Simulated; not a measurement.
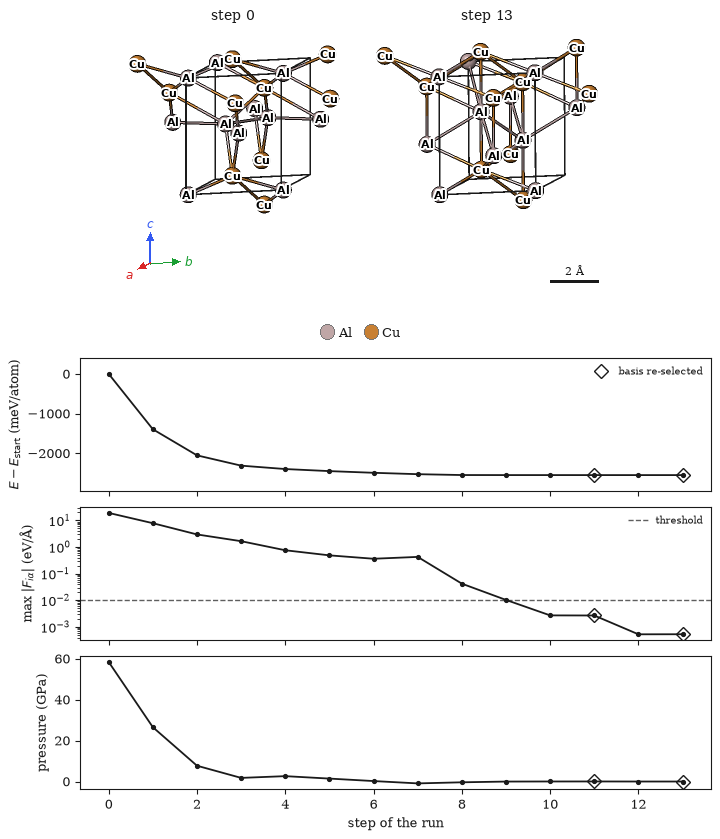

First and last geometry of a relaxation of crystalline Al3Cu2 (set up in P1), with the history of the run. A ball-and-stick model of the cell of the calculation, seen slightly off an axis.

Case: all atoms moved at random, sigma 0.4 Å for each component, cell strained at random, sigma 0.01; relaxed back.

Level of theory: DFT PBEsol, scalar-relativistic, plane waves, PAW.

Input
```yaml
crystal:
  lattice:
    - [4.0774712349, -0.0002599847, -0.0030832833]
    - [-2.0389607708, 3.5201061213, 0.0258603554]
    - [-0.003747934, 0.0341341013, 4.9320490967]
  atoms:
    - { symbol: Al, position: [-0.0628719327, 0.0041344527, -0.0085636054] }
    - { symbol: Al, position: [0.1226262285, 0.592079717, 0.5205676722] }
    - { symbol: Al, position: [0.6623494592, 0.3124605097, 0.5492865933] }
    - { symbol: Cu, position: [0.4041004304, 0.6414761689, 0.8112130138] }
    - { symbol: Cu, position: [0.8737958147, 0.4498491517, 0.1274963261] }
basis:
  ecutwfc: 420
kpoints:
  mp_grid: { grid: [12, 12, 8] }
hamiltonian:
  xc: pbesol
scf:
  occupations: { method: gaussian, width: 0.15 }
output:
  forces: true
  stress: true
  eigenvalues: true
relax:
  adjacent_minimum: "off"
  f_tol: 0.01
  max_steps: 80
  cell: { stress_tol: 0.1 }
```

Command:
```bash
dft run input.yaml --threads 2 --pin off --max-ram 5120MiB --backend cpu --events-out ev --progress --plain --runs-dir out
```

Q: Read the history and describe the run.

A: It converged. The largest move relative to the cell is that of Al2, 1.13 Å along [3 1 −2]. By element the largest moves are Al 1.13 Å, Cu 0.75 Å. The drawn cell changes as follows: a 4.077 → 4.099 Å (+0.5 %), b 4.068 → 4.099 Å (+0.7 %), c 4.932 → 4.983 Å (+1.0 %), α 89.3° → 90.0°; the volume changes by +2.4 %. Near-neighbour distances that change, for instance: Al2–Cu5 3.911 → 2.556 Å, Al2–Cu5 (another image) 3.801 → 2.556 Å, Al2–Al3 1.641 → 2.791 Å, Al2–Cu4 3.655 → 2.537 Å. New near contacts form, among them: Al1–Cu4 (3.07 → 2.49 Å), Al1–Cu5 (3.38 → 2.49 Å), Al2–Cu4 (3.66 → 2.54 Å), Al2–Cu5 (3.80 → 2.56 Å). Among the angles between lasting bonds that change: Al3–Al2–Cu4 117.5° → 58.0°, Cu4–Al2–Cu5 162.6° → 112.2°, Al2–Al3–Al2 142.2° → 94.5°. The space group (tolerance 0.01 Å) goes from P1 (No. 1) to P-3m1 (No. 164). After 11 accepted moves (13 points after the start) the energy has fallen by 2549 meV per atom. The largest force component goes from 19 to 0.00053 eV/Å. The pressure goes from 58.39 to −0.01 GPa. At 2 points the geometry stayed and the basis and grid were re-selected for the new cell (energy shift of 0.2 meV per atom at most each time).

Cost: the PBEsol cell relaxation behind this (5 atoms in its input) took 5.3 min (wall time) on 2 threads of AMD EPYC 9R45 (Zen 5), with a peak memory of 1.2 GiB. The host was shared, and the program was a development build.
